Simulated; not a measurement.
Run report: Li$_{3}$VS$_{4}$, single-point calculation

The run: single-point calculation of Li$_{3}$VS$_{4}$ (8 atoms in the cell). Method and program: DFT, r2SCAN, plane waves, PAW, no spin polarisation.

The structure derives from a Materials Project entry. The geometry comes from this level: r2SCAN. It belongs to a series of runs on one base structure; here: volume -6%. Figures and captions count atoms from 1; the log counts them from 0 in places.

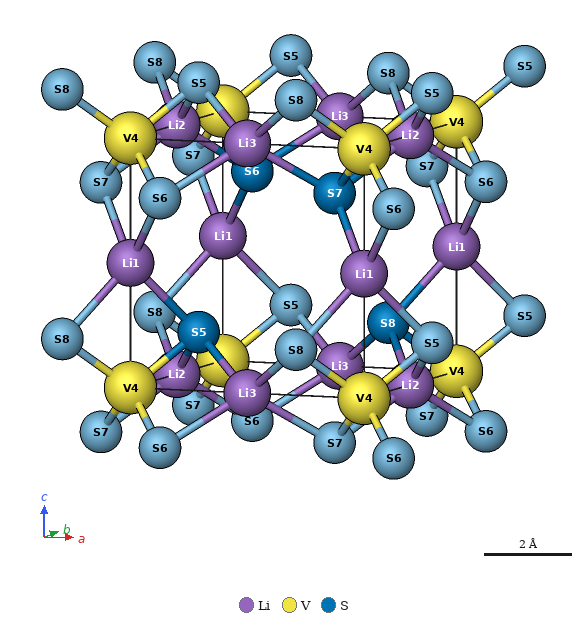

Fig. 1: The structure (ball-and-stick view of the cell of the calculation, seen slightly off an axis; neighbours outside the cell are drawn fainter; atoms are numbered from 1 in the order of the input). An atom can appear more than once, as a periodic image.

Input file
```yaml
crystal:
  lattice:
    - [5.8122909405, 0.0, 0.0]
    - [0.0, 5.8122909405, 0.0]
    - [0.0, 0.0, 5.8122909405]
  atoms:
    - { symbol: Li, position: [0.0, 0.0, 0.5] }
    - { symbol: Li, position: [0.0, 0.5, 0.0] }
    - { symbol: Li, position: [0.5, 0.0, 0.0] }
    - { symbol: V, position: [0.0, 0.0, 0.0] }
    - { symbol: S, position: [0.2089106277, 0.2089106277, 0.2089106277] }
    - { symbol: S, position: [0.2089106277, 0.7910893723, 0.7910893723] }
    - { symbol: S, position: [0.7910893723, 0.2089106277, 0.7910893723] }
    - { symbol: S, position: [0.7910893723, 0.7910893723, 0.2089106277] }
kpoints:
  mp_grid: { grid: [4, 4, 4] }
hamiltonian:
  xc: r2scan
scf:
  occupations: { method: fixed }
  n_extra_bands: 6
output:
  forces: true
  stress: true
  eigenvalues: true
```

Hardware: 2 threads of Arm Neoverse V2, 24 GiB of memory available, shared host.

Launch command:
```bash
dft run input.yaml --threads 2 --pin off --max-ram 3686MiB --backend cpu --events-out ev --progress --plain --runs-dir out
```

What the program printed
```
scf.n_extra_bands = 6 over 23 filled bands (N_el = 46.0): the run solves 29 bands
Engine: dft, aarch64-unknown-linux-gnu
Pseudopotentials: kind: paw
Pseudopotential: Li, paw, valence charge 3, recommended cutoff 500 eV (meta_gga), Li.paw
Pseudopotential: V, paw, valence charge 13, recommended cutoff 500 eV (meta_gga), V.paw
Pseudopotential: S, paw, valence charge 6, recommended cutoff 500 eV (meta_gga), S.paw
Functional definition: r2SCAN
  parameter k0 = 0.174
  parameter k1 = 0.065
  parameter a1 = 4.9479
  exchange = r2scan_x(k0 = k0, k1 = k1, a1 = a1)
  correlation = r2scan_c
Crystal: 8 atoms, lattice volume = 196.355 Å³
Basis set: ecut = 500 eV, 4945 PW (Γ), exchange–correlation on 180×180×180 points (64 copies of the dense FFT grid, shifted against one another)
Bands: 29, of which v1, the nominal top of the filled ones, is band 23 counted from 1 (22 counted from 0)
Symmetry: 24 space group operations
Space group: P-43m (ITA 215), of the structure as read, at distance tolerance 5.8e-5 Å
k-points: 10 of 64 (time reversal used)
Non-local potential: Li, projectors of the file, l = 0: 3, l = 1: 2, l = 2: 1
Non-local potential: V, projectors of the file, l = 0: 3, l = 1: 2, l = 2: 3, l = 3: 1
Non-local potential: S, projectors of the file, l = 0: 2, l = 1: 2, l = 2: 2
PAW form: soft (Blöchl's): semilocal exchange-correlation on the pseudo side does not see the compensation charge
PAW frozen core: V, regenerated for the run's functional (the file was generated under x = pbe(κ = 0.804, μ = 0.2195149727645171), c = pbe(β = 0.06672455060314922))
PAW frozen core: S, regenerated for the run's functional (the file was generated under x = pbe(κ = 0.804, μ = 0.2195149727645171), c = pbe(β = 0.06672455060314922))
PAW one-centre angular grid: Li, 302 points (default); XC on 327 of its mesh's 2665 points in the sphere
PAW one-centre angular grid: V, 590 points (default); XC on 160 Gauss nodes
PAW one-centre angular grid: S, 302 points (default); XC on 160 Gauss nodes
Initial density: superposition of atomic densities (neutral atoms: chi_scale 0, normalization atom), corrected by the library's trained network
Initial wavefunctions: pseudopotential atomic-orbital guess
Functional: x = r2scan, c = r2scan; τ floored in thin density (d = 2e-4 eV/Å³)
SCF iter   1: F=—  HF=-7165.645819 eV  |F-HF|=—  |Δ(HF+E_count)|=         —  Δρ=1.45e-2  dr2=6.35e-1  dr2_τ=9.10e-2  ethr=1.77e-3  ⟨swp⟩=5.0  Hψ=1094  notcnv=0  defer=40
preconditioner: auto → Resta (q_TF=auto, 2.142 Å⁻¹)  ε∞=4.5  [insulator: Δε(μ)=2.566 eV  Ē_g=8.034 eV  n_scr=26 (ndim 8)  ℏωp=15.0 eV  f_vac=0.192  ε∞_Penn≈4.5]
SCF iter   2: F=—  HF=-7165.860173 eV  |F-HF|=—  |Δ(HF+E_count)|=   2.14e-1  Δρ=2.32e-2  dr2=1.62e0  dr2_τ=6.16e-2  ethr=1.38e-3  ⟨swp⟩=3.0  Hψ=630  notcnv=0  defer=40  recentre
SCF iter   3: F=—  HF=-7165.705289 eV  |F-HF|=—  |Δ(HF+E_count)|=   1.55e-1  Δρ=3.26e-3  dr2=2.40e-2  dr2_τ=4.89e-4  ethr=1.38e-3  ⟨swp⟩=3.0  Hψ=425  notcnv=0  defer=17
SCF iter   4: F=—  HF=-7165.704233 eV  |F-HF|=—  |Δ(HF+E_count)|=   1.06e-3  Δρ=2.35e-3  dr2=1.69e-2  dr2_τ=4.50e-4  ethr=5.22e-5  ⟨swp⟩=2.8  Hψ=455  notcnv=0  defer=40
SCF iter   5: F=—  HF=-7165.703034 eV  |F-HF|=—  |Δ(HF+E_count)|=   1.20e-3  Δρ=9.12e-4  dr2=2.57e-3  dr2_τ=2.30e-5  ethr=3.68e-5  ⟨swp⟩=2.0  Hψ=300  notcnv=0  defer=40
SCF iter   6: F=—  HF=-7165.702866 eV  |F-HF|=—  |Δ(HF+E_count)|=   1.68e-4  Δρ=4.82e-5  dr2=1.22e-5  dr2_τ=3.70e-7  ethr=5.59e-6  ⟨swp⟩=2.0  Hψ=309  notcnv=0  defer=40
SCF iter   7: F=—  HF=-7165.702846 eV  |F-HF|=—  |Δ(HF+E_count)|=   2.07e-5  Δρ=1.27e-5  dr2=7.65e-7  dr2_τ=1.71e-8  ethr=2.65e-8  ⟨swp⟩=2.4  Hψ=495  notcnv=0  defer=10
SCF iter   8: F=—  HF=-7165.702847 eV  |F-HF|=—  |Δ(HF+E_count)|=   1.48e-6  Δρ=2.26e-5  dr2=1.47e-6  dr2_τ=3.87e-8  ethr=2.17e-10  ⟨swp⟩=13.0  Hψ=1586  notcnv=0
SCF iter   9: F=-7165.702847 eV  HF=-7165.702847 eV  |F-HF|=1.74e-8  |Δ(HF+E_count)|=   9.04e-8  Δρ=2.67e-6  dr2=2.79e-8  dr2_τ=2.92e-10  ethr=2.17e-10  ⟨swp⟩=4.2  Hψ=1212  notcnv=0
SCF 1 converged in 9 iterations: F = -7165.702847 eV  dr2 = 2.79e-8
  greatest PAW one-centre occupation: 1.000 electrons in one spin orbital (limit 2), on the V atom at site 3 (counted from 0), in its partial waves of l = 0
```

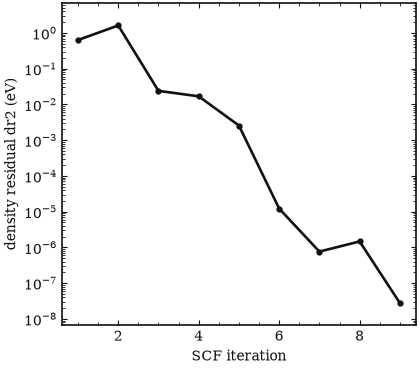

Fig. 2: Convergence of the self-consistent field: density residual dr2 against the SCF iteration. The residual comes down, with one marked jump up, by a factor of about 2.5, at step 2.

```
SCF converged after 9 iterations
Free energy (F): -7165.702847 eV
Harris-Foulkes:  -7165.702847 eV  (|F-HF|=1.74e-8)
Internal energy: -7165.702847 eV  (E = F + TS)
E sigma→0 (E₀):  -7165.702847 eV
Fermi energy:    0.666613 eV
--- Per-component energies (eV) ---
  E_band       = -738.434398
  E_kinetic    = 834.336178
  E_local      = -3992.823584  (includes V_loc(G=0)·N_el)
  E_nonlocal   = -33.665137
  E_hartree    = 1651.309455
  E_xc         = -527.027394
  E_vxc        = -611.334408  (∫ρ·V_xc dr)
  E_paw        = -3624.326618  (= ΣΔE_a)
  E_vpaw       = -271.873779  (= ΣTr[D̂ρ^β])
  E_aug_tail   = -0.000119  (compensation charges beyond the density's cutoff)
  E_vtau       = 34.318246  (kinetic-family band-sum trace: ∫τ·v_τ [+ j·A + Jᵃ·Aᵃ] dr)
  E_ewald      = -1472.800782
  E_core_change = -0.704848  (= ΣΔE_core)
  E_smearing   = -0.000000  (= −TS)
  E_closure    = -0.000000  (closes the sum)
  Σ components = -7165.702847   (vs F -7165.702847, Δ=0.00e0)
--- Forces (eV/Å), atoms counted from 1 ---
  atom   1  Li     0.00000000    -0.00000000    -0.00000000
  atom   2  Li     0.00000000    -0.00000000     0.00000000
  atom   3  Li     0.00000000    -0.00000000    -0.00000000
  atom   4  V     -0.00000000    -0.00000000     0.00000000
  atom   5  S      0.55961602     0.55961602     0.55961602
  atom   6  S      0.55961602    -0.55961602    -0.55961602
  atom   7  S     -0.55961602     0.55961602    -0.55961602
  atom   8  S     -0.55961602    -0.55961602     0.55961602
  max |Σ_I F_I| component: 1.11e-16 eV/Å
--- Stress (GPa, compression-positive) ---
        3.014318       0.000000       0.000000
       -0.000000       3.014318      -0.000000
        0.000000      -0.000000       3.014318
  P = ⅓ Tr σ = 3.0143 GPa (30.143 kbar)
--- Band table (eV; the first three rows and the last of 10) ---
  k-point 0: bands = ["-65.5093", "-44.6505", "-44.6497", "-44.6497", "-38.2679", "-38.2679", "-38.2679", "-11.3594", "-10.5397", "-10.5397", "-10.5397", "-2.0608", "-2.0608", "-1.7395", "-1.2198", "-1.2198", "-1.2198", "-0.7196", "-0.7196", "-0.7196", "-0.0161", "-0.0161", "-0.0161", "2.9514", "2.9514", "4.3345", "4.3345", "4.3345", "6.3158"]
  k-point 1: bands = ["-65.5093", "-44.6504", "-44.6499", "-44.6497", "-38.2679", "-38.2679", "-38.2678", "-11.3210", "-10.5882", "-10.5385", "-10.5385", "-1.9991", "-1.9918", "-1.7324", "-1.3005", "-1.2326", "-1.2326", "-0.8682", "-0.8682", "-0.7632", "-0.1759", "0.1619", "0.1619", "3.0502", "3.0679", "4.1521", "4.2700", "4.2700", "6.8363"]
  k-point 2: bands = ["-65.5093", "-44.6503", "-44.6501", "-44.6497", "-38.2679", "-38.2679", "-38.2677", "-11.2769", "-10.6423", "-10.5372", "-10.5372", "-1.9289", "-1.9075", "-1.7050", "-1.4194", "-1.2513", "-1.2513", "-0.9693", "-0.9693", "-0.8045", "-0.3359", "0.2990", "0.2990", "3.1372", "3.1753", "4.0398", "4.2063", "4.2063", "7.1823"]
  k-point 9: bands = ["-65.5093", "-44.6501", "-44.6501", "-44.6501", "-38.2676", "-38.2676", "-38.2676", "-11.1611", "-10.6116", "-10.6116", "-10.6116", "-1.8811", "-1.8811", "-1.8811", "-1.8020", "-1.5163", "-1.5163", "-1.0629", "-1.0629", "-1.0629", "0.5605", "0.5605", "0.5605", "3.6252", "3.6252", "4.2814", "4.2814", "4.2814", "8.0067"]
```

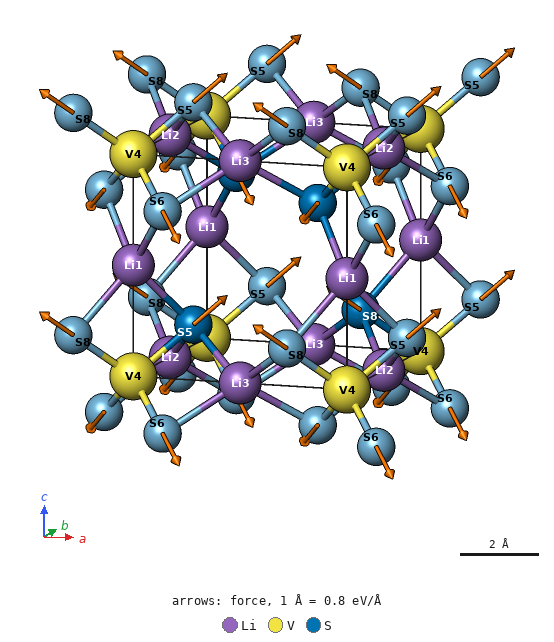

Fig. 3: Forces on the atoms as orange arrows (ball-and-stick view of the cell of the calculation, seen slightly off an axis; neighbours outside the cell are drawn fainter; atoms are numbered from 1 in the order of the input). The largest act on all 4 S atoms (0.97 eV/Å). The geometry is not a stationary point of this energy.

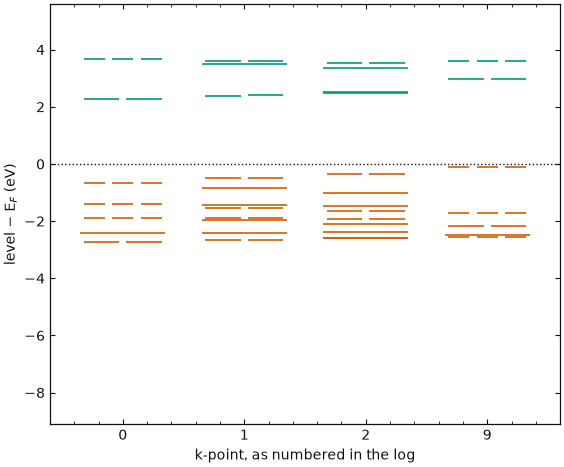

Fig. 4: Kohn–Sham levels near the Fermi level (dotted) at the few k-points that the log prints; levels within 0.02 eV of each other stand side by side. Among these points the highest filled and lowest empty levels are 2.39 eV apart; the gap on the full mesh, 2.28 eV, has an edge at a point that isn't printed.

Key numbers

| quantity | value |
| --- | --- |
| outcome | converged |
| space group (tolerance 0.01 Å) | P-43m (215) |
| electrons treated | 46 |
| free energy | −7165.7028 eV |
| Fermi energy | 0.667 eV |
| gap on the k-point mesh | 2.28 eV |
| pressure | 3.01 GPa |
| largest force (length of the vector) | 0.969 eV/Å |
| wall time | 8.2 s (CPU time 16 s) |
| peak memory | 0.74 GiB |
